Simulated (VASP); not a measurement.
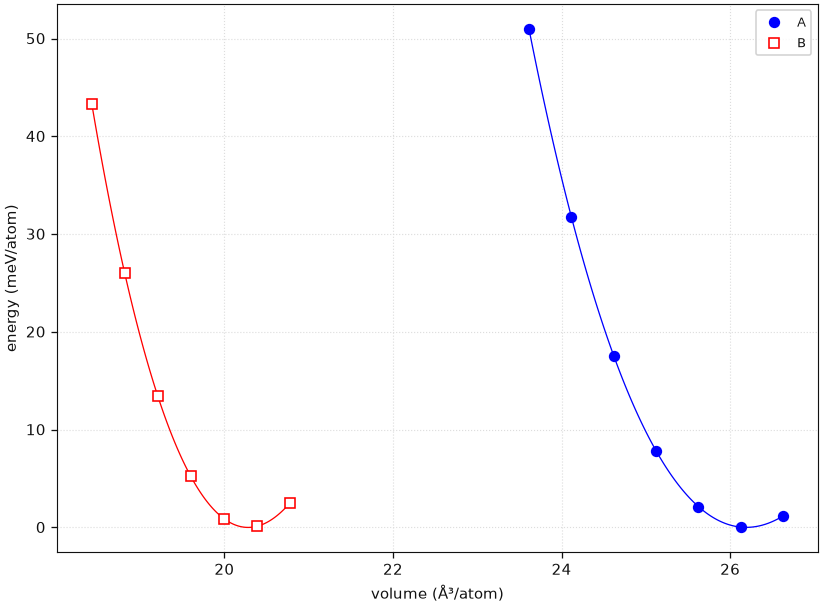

The figure compares two calculations of the energy against volume, each curve from its own zero. The first is for ZnS, space group P6_3mc (No. 186).

The cell holds 4 atoms.

How it was computed, with VASP 6.6.1: plane-wave DFT, no spin polarisation; energies at scaled volumes of the given cell, shape and fractions fixed, counted from the fit's minimum, third-order Birch-Murnaghan fit. Level: PBE.

k mesh 8×8×5; occupations Fermi–Dirac; smearing width 0.05 eV; potentials VASP PAW PBE potentials, recommended; wave cutoff 520 eV.

In the second, Zn is replaced by Cd on all its sites, which gives CdS in the same structure. The second calculation uses k mesh 7×7×4.

### Which of A and B is the second calculation, and what did the change do?

A. The equilibrium volume rises from 20.28 to 26.19 Å³/atom (+29 %) and the bulk modulus falls from 69.0 to 53.1 GPa (−23 %).

For both, limits of the calculation: shape and atomic fractions are frozen while scaling, which makes layered, chain and framework solids too stiff.

V0 and the bulk modulus come from third-order Birch–Murnaghan fits.

Wall time of the runs with 4 atoms in the input: PBE single point (2 runs), 26 to 38 s each; PBE equation of state (14 runs), 29 s to 4.7 min each. They ran on one MPI rank of AMD EPYC 9R45 (Zen 5) or Intel Xeon Platinum 8559C (Emerald Rapids). Launch command: `mpirun -np 1 vasp_std > vasp.out`. This isn't a like-for-like benchmark. The hosts were shared with other jobs.
